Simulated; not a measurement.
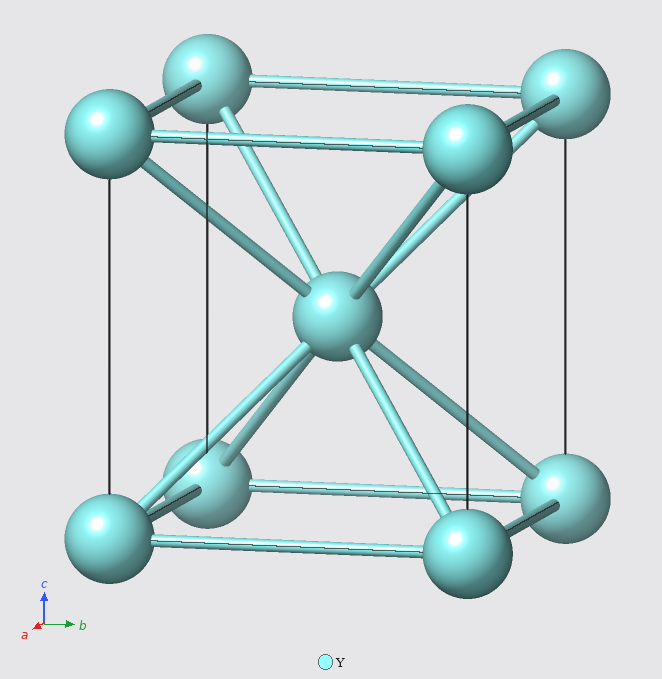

Shown here is a ball-and-stick view of the crystal, taken slightly off an axis. The edges of the conventional unit cell are marked.

**How many atoms are there in one cell?**

2 (yttrium), counting shared atoms by their share.

**State the lattice type.**

Body-centred tetragonal.

**Give the space group.**

I4/mmm (No. 139), with Y on 2a.

The initial geometry was a structure as deposited in the Crystallography Open Database. The cell was then strained or its atoms displaced on purpose. It was run through an electronic-structure code as a DFT input.

A run of the r2SCAN single point behind this needed 24 s on one thread of Arm Neoverse V1, with a peak memory of 0.51 GiB. The host was shared with other jobs. The program was a development build.
